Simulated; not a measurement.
System: C, space group P6/mmm (No. 191).

The given structure:
```
CELL_PARAMETERS angstrom
4.83717 0.00000 0.00000
-2.41859 4.18911 0.00000
0.00000 0.00000 4.17248
ATOMIC_POSITIONS crystal
C 0.66667 0.33333 0.18393
C 0.33333 0.66667 0.18393
C 0.66667 0.33333 0.81607
C 0.33333 0.66667 0.81607
C 0.50000 0.50000 0.34046
C 0.00000 0.50000 0.34046
C 0.50000 0.00000 0.34046
C 0.50000 0.50000 0.65954
C 0.50000 0.00000 0.65954
C 0.00000 0.50000 0.65954
```

How it was computed, with an electronic-structure code: third-order Birch-Murnaghan fit to density functional energies at scaled volumes of the given relaxed cell, shape and atoms relaxed at each volume (as far as symmetry leaves them free); energies count from the fitted minimum; plane waves with PAW datasets, Γ-centred k mesh. Level: PBE, no spin polarisation.

```tsv
setting	value
wave cutoff	420 eV
k mesh	12×12×8
occupations	Gaussian
smearing width	0.1 eV
```

What does the calculation give for the energy above the minimum, pressure and gap on the k mesh against volume? The volume takes the values 7.440, 7.694, 7.948, 8.201, 8.455, 8.709, 8.962, 9.300 Å³/atom.

A third-order Birch–Murnaghan fit gives V0 = 8.46 Å³/atom, B0 = 241 GPa and B′ = 3.5. The energy above the minimum is 111.0 meV/atom at volume 7.440 Å³/atom and 55.1 meV/atom at 9.300 Å³/atom; the lowest computed point is at volume 8.455 Å³/atom (0.0 meV/atom), in a single well. The pressure falls from 38.59 GPa at volume 7.440 Å³/atom to −19.49 GPa at 9.300 Å³/atom, and changes sign near 8.46 Å³/atom. The gap on the k mesh is closed at 6 of the 8 points and is largest, 0.250 eV, at 9.300 Å³/atom.

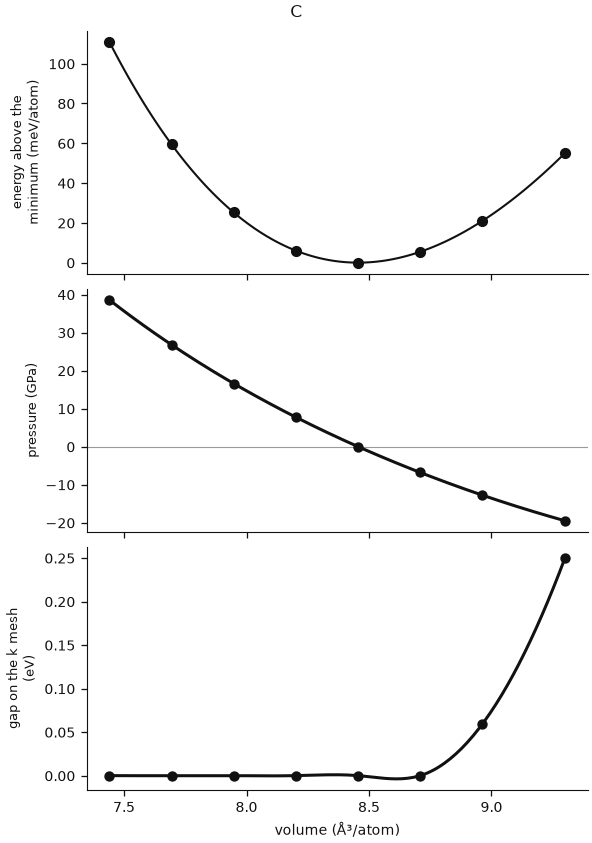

Caveats: a crossing between the sampled k points may be missed.

Wall times with 10 atoms in the input, where recorded: PBE cell relaxation, 21 s on 2 threads of Intel Xeon Platinum 8259CL (Skylake/Cascade Lake); PBE fixed-volume relaxation (7 runs), 38 to 62 s each on 2 threads of Intel Xeon at 2.7 GHz. Launch command: `dft run input.yaml --threads 2 --pin off --max-ram 5120MiB --backend cpu --events-out ev --progress --plain --runs-dir out`. The times give a sense of scale, and aren't a controlled comparison. The hosts were shared, and the program was a development build.
